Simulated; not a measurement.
## Zr3O6F: geometry relaxation (part 1 of 5)

The run: geometry relaxation of Zr3O6F (slab, 10 atoms in the cell). Method and program: DFT r2SCAN, scalar-relativistic, plane waves, PAW, spin-polarised.

The structure derives from an entry of the Crystallography Open Database. The input holds or restrains some coordinates. It belongs to a series of runs on one base structure; here: F put at a top Zr site. Figures and captions count atoms from 1; the log counts them from 0 in places.

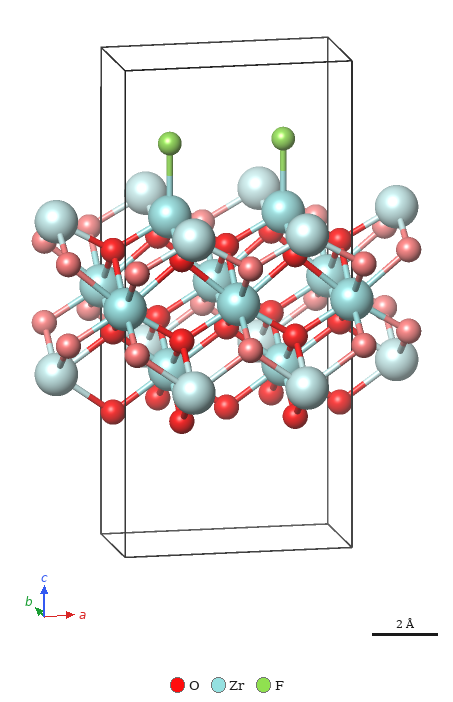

**Figure 1.** The input geometry (ball-and-stick view of the 2 × 1 repeat of the cell, with the vacuum cut short, seen slightly off an axis; neighbours outside the cell are drawn fainter). An atom can appear more than once, as a periodic image.

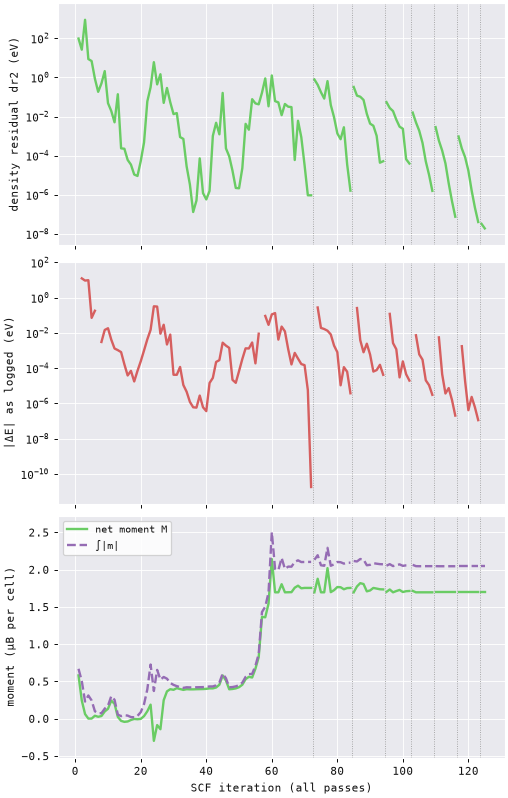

**Figure 2.** Convergence of the self-consistent field: density residual dr2, size of the energy change and magnetic moment against the SCF iteration. Dotted lines part the SCF passes that the log prints in full. The net moment goes from 0.6 to 1.7 μB per cell, with excursions between −0.3 and 2.1 on the way.

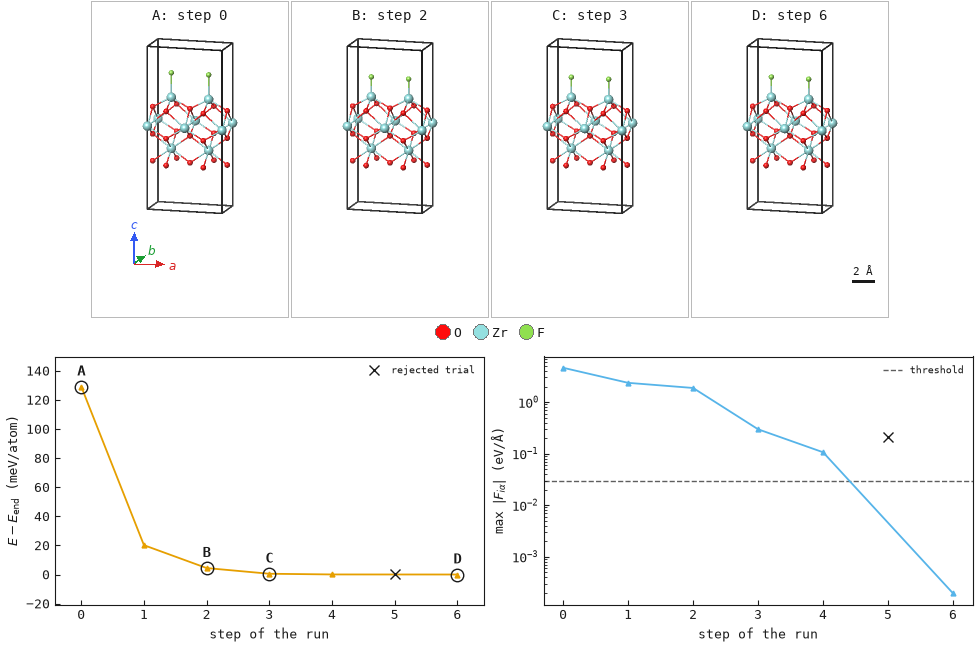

**Figure 3.** Frames of the restrained relaxation (ball-and-stick view of the 2 × 1 repeat of the cell, with the vacuum cut short, seen slightly off an axis) above the curves, on which the letters mark them (the first geometry is step 0 here and step 1 in the log).

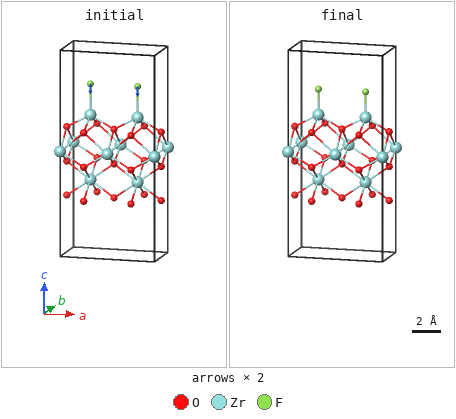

**Figure 4.** Before (left) and after (right) the restrained relaxation, at one scale (ball-and-stick view of the 2 × 1 repeat of the cell, with the vacuum cut short, seen slightly off an axis). The blue arrows give the displacements, magnified 2 times. The atom that moves furthest is F10 (0.40 Å). Largest moves by element: F 0.40 Å, Zr 0.03 Å, O 0.02 Å. The cell stays as it was. Among the contacts that change: Zr9–F10 2.320 → 1.914 Å, Zr6–O7 2.339 → 2.374 Å, O4–Zr6 2.104 → 2.088 Å, O7–Zr9 2.054 → 2.047 Å. Among the angles that change: Zr6–O8–Zr6 100.6° → 98.5°. Over 6 geometry steps the energy falls by 129 meV per atom. The largest force component left free by the constraints goes from 4.6 to 0.00019 eV/Å. The line search rejected the trial step at point 5 (counted from 0) and went back. (Atoms are counted from 1 in the order of the input.)

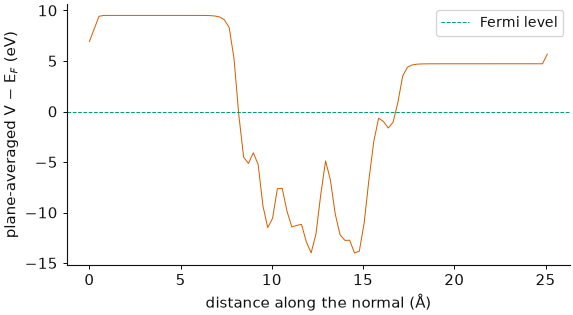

**Figure 5.** Plane average of the electrostatic potential energy of an electron across the cell, from the Fermi level. The vacuum level lies 4.73 eV above the Fermi level on the upper side and 9.51 eV on the lower.

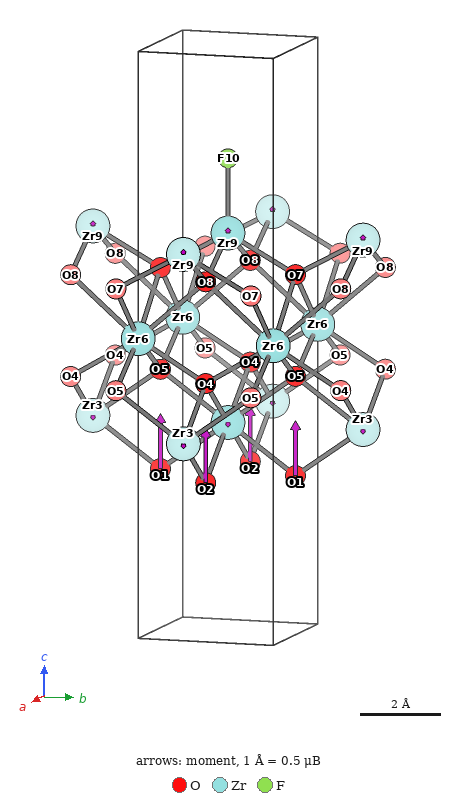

**Figure 6.** Magnetic moments of the sites as pink arrows (ball-and-stick view of the cell of the calculation, with the vacuum cut short, seen slightly off an axis; neighbours outside the cell are drawn fainter; atoms are numbered from 1 in the order of the input); small moments hardly show. The run is collinear, so the axis drawn is arbitrary. Site moments: O1, O2 (0.71 μB); Zr9 (0.07 μB); Zr3 (−0.07 μB). They are counted near the atoms and needn't add up to the moment of the cell.

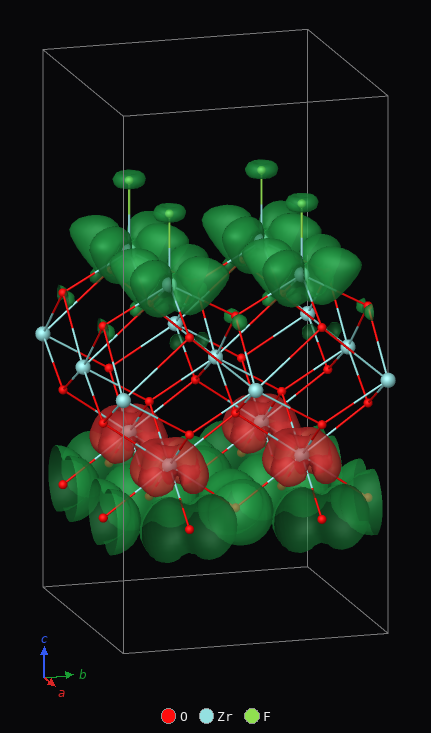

**Figure 7.** Isosurfaces of the magnetisation density (up minus down) at +0.015 (green) and −0.015 e/Å³ (red), seen slightly off an axis. Sticks mark near contacts. The cell of the calculation (10 atoms) carries 1.7 μB net. The plotted fields are those of the smooth pseudo-waves, so they aren't physical inside the PAW spheres.

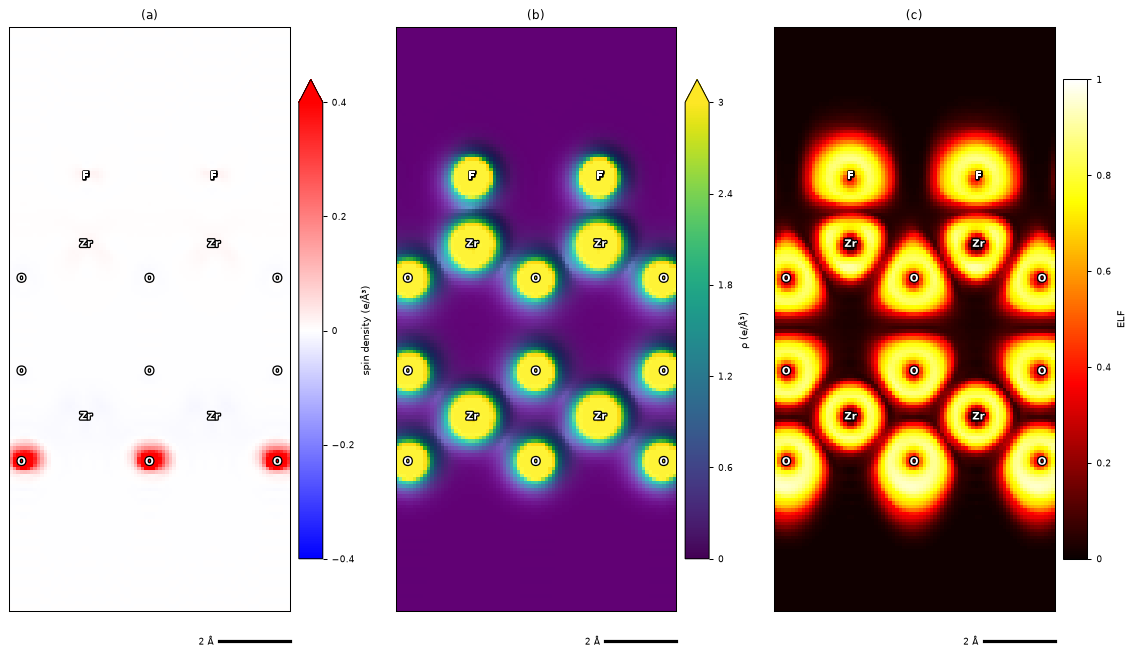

**Figure 8.** (a) magnetisation density (up minus down); (b) valence pseudo-density; (c) electron localisation function on the (010) plane of the calculation cell, a cut from vacuum to vacuum. Atoms in the plane: O, Zr and F. Zr–F (1.91 Å): ρ at the midpoint is about 0.97 e/Å³; the ELF peaks at about 0.80 in the valence shell of F, 0.6 Å from its nucleus, and drops to about 0.25 between the two atoms (no shared pair; the contact is polar). Zr–O (2.05 Å): the density is about 0.76 e/Å³ at the midpoint; the ELF peaks at about 0.80 in the valence shell of O, 0.6 Å from its nucleus, and drops to about 0.20 between the two atoms (no shared pair; the contact is polar). Zr–O (2.20 Å): ρ is about 0.55 e/Å³ halfway; the ELF peaks at about 0.85 in the valence shell of O, 0.6 Å from its nucleus, and drops to about 0.20 between the two atoms (a polar contact without a shared pair, in a metal). The density dies away to nearly zero in the vacuum. The strong features right at Zr lie inside the PAW spheres (semicore, d or f shells) and say nothing about bonding. The cell of the calculation (10 atoms) carries 1.7 μB net.

The input and output of the run follow.

### Input
```yaml
crystal:
  lattice:
    - [3.5987746933, 0.0, 0.0]
    - [0.0, 3.5987746933, 0.0]
    - [0.0, 0.0, 25.361794974]
  atoms:
    - { symbol: O, position: [0.5, 0.0, 0.3351497797] }
    - { symbol: O, position: [0.0, 0.5, 0.3351497797] }
    - { symbol: Zr, position: [0.5, 0.5, 0.3853181135] }
    - { symbol: O, position: [0.0, 0.5, 0.4354864473] }
    - { symbol: O, position: [0.5, 0.0, 0.4354864473] }
    - { symbol: Zr, position: [0.0, 0.0, 0.4784777617] }
    - { symbol: O, position: [0.5, 0.0, 0.5374126162] }
    - { symbol: O, position: [0.0, 0.5, 0.5374126162] }
    - { symbol: Zr, position: [0.5, 0.5, 0.5764638156] }
    - { symbol: F, position: [0.5, 0.5, 0.6679399908], spin: 1.0 }
basis:
  ecutwfc: 500
kpoints:
  mp_grid: { grid: [7, 7, 1] }
hamiltonian:
  xc: r2scan
scf:
  occupations: { method: gaussian, width: 0.05 }
output:
  forces: true
  eigenvalues: true
  populations: true
  write_density: true
  write_potential: true
  elf: true
  volumetric_format: npy
magnetization:
  spin_polarized: true
relax:
  adjacent_minimum: "off"
  f_tol: 0.03
  max_steps: 70
  constraints: [{ sites: [0, 1, 2, 3, 4] }]
efield:
  axis: 3
  dipole_correction: true
  ramp_width: 0.04
```

Launched with:
```bash
dft run input.yaml --threads 2 --pin off --max-ram 5120MiB --backend cpu --events-out ev --progress --plain --runs-dir out
```

### Output
```
Engine: dft, aarch64-unknown-linux-gnu
Pseudopotentials: kind: paw
Pseudopotential: O, paw, valence charge 6, recommended cutoff 500 eV (meta_gga), O.paw
Pseudopotential: Zr, paw, valence charge 12, recommended cutoff 500 eV (meta_gga), Zr.paw
Pseudopotential: F, paw, valence charge 7, recommended cutoff 500 eV (meta_gga), F.paw
Functional definition: r2SCAN
  parameter k0 = 0.174
  parameter k1 = 0.065
  parameter a1 = 4.9479
  exchange = r2scan_x(k0 = k0, k1 = k1, a1 = a1)
  correlation = r2scan_c
Crystal: 10 atoms, lattice volume = 328.465 Å³
Basis set: ecut = 500 eV, 8413 PW (Γ), exchange–correlation on 108×108×768 points (64 copies of the dense FFT grid, shifted against one another)
Bands: 50, of which v1, the nominal top of the filled ones, is band 40 counted from 1 (39 counted from 0)
Symmetry: 8 space group operations
k-points: 10 of 49
Non-local potential: O, projectors of the file, l = 0: 2, l = 1: 2, l = 2: 1
Non-local potential: Zr, projectors of the file, l = 0: 3, l = 1: 2, l = 2: 2, l = 3: 2
Non-local potential: F, projectors of the file, l = 0: 2, l = 1: 2, l = 2: 1
PAW form: soft (Blöchl's): semilocal exchange-correlation on the pseudo side does not see the compensation charge
PAW frozen core: O, regenerated for the run's functional (the file was generated under x = pbe(κ = 0.804, μ = 0.2195149727645171), c = pbe(β = 0.06672455060314922))
PAW frozen core: Zr, regenerated for the run's functional (the file was generated under x = pbe(κ = 0.804, μ = 0.2195149727645171), c = pbe(β = 0.06672455060314922))
PAW frozen core: F, regenerated for the run's functional (the file was generated under x = pbe(κ = 0.804, μ = 0.2195149727645171), c = pbe(β = 0.06672455060314922))
PAW one-centre angular grid: O, 302 points (default); XC on 160 Gauss nodes
PAW one-centre angular grid: Zr, 590 points (default); XC on 160 Gauss nodes
PAW one-centre angular grid: F, 302 points (default); XC on 160 Gauss nodes
Initial density: superposition of atomic densities (neutral atoms: chi_scale 0, normalization atom)
Starting moments: Σ|m| = 1 μB on 1 of 10 sites
Initial wavefunctions: pseudopotential atomic-orbital guess
Functional: x = r2scan, c = r2scan; τ floored in thin density (d = 2e-4 eV/Å³)
```

Run time: the r2SCAN relaxation behind this (10 atoms in its input) took 13 min (wall time) on 2 threads of Arm Neoverse V2, with a peak memory of 1.5 GiB. The host was shared, so the time is rough. The program was a development build.
